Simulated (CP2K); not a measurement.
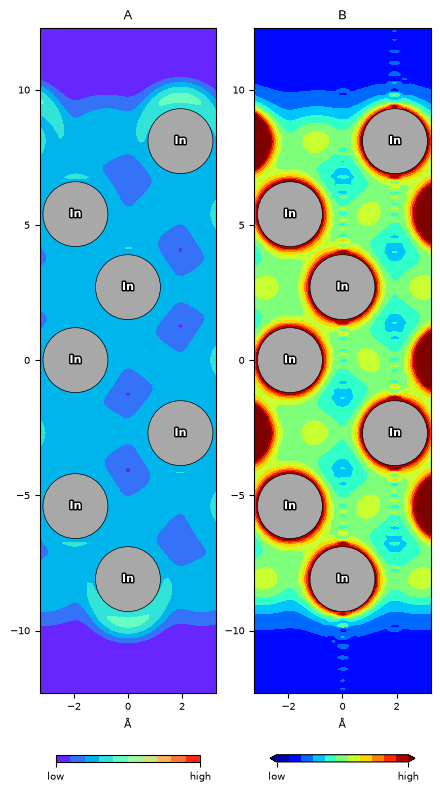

In (slab): 2 fields on the (110) plane of the calculation cell, a cut from vacuum to vacuum, with unlabelled colour scales. Grey discs cover the atomic cores.

Computed with CP2K 2026.2, Kohn-Sham DFT of a periodic cell, PBE, GTH-PBE with UZH-TZVP basis.

```cif
data_structure
_symmetry_space_group_name_H-M 'P 1'
_symmetry_Int_Tables_number 1
_cell_length_a 3.3638
_cell_length_b 3.3638
_cell_length_c 31.1996
_cell_angle_alpha 90.000
_cell_angle_beta 90.000
_cell_angle_gamma 120.000
_cell_volume 305.74
loop_
_atom_site_label
_atom_site_type_symbol
_atom_site_fract_x
_atom_site_fract_y
_atom_site_fract_z
_atom_site_occupancy
In1 In 0.33333 0.66667 0.24039 1
In2 In 0.00000 0.00000 0.32693 1
In3 In 0.66667 0.33333 0.41346 1
In4 In 0.00000 0.00000 0.50000 1
In5 In 0.33333 0.66667 0.58654 1
In6 In 0.00000 0.00000 0.67307 1
In7 In 0.66667 0.33333 0.75961 1
```

**The panels show electron localisation function and valence pseudo-density in some order. Assign them.**

Panel A: electron localisation function. Panel B: valence pseudo-density. From the grid: In–In (3.33 Å): the density is about 0.13 e/Å³ at the midpoint; the ELF is about 0.25 at the midpoint; no shared electron pair shows on this line.

The CP2K run behind this took 4.6 min of wall time on 2 MPI ranks of AMD EPYC 7R43 (Zen 3). The command was `OMP_NUM_THREADS=1 mpirun -n 2 cp2k.psmp -i in_workfunction.inp -o in_workfunction.out`. The host was shared, so the time is rough.
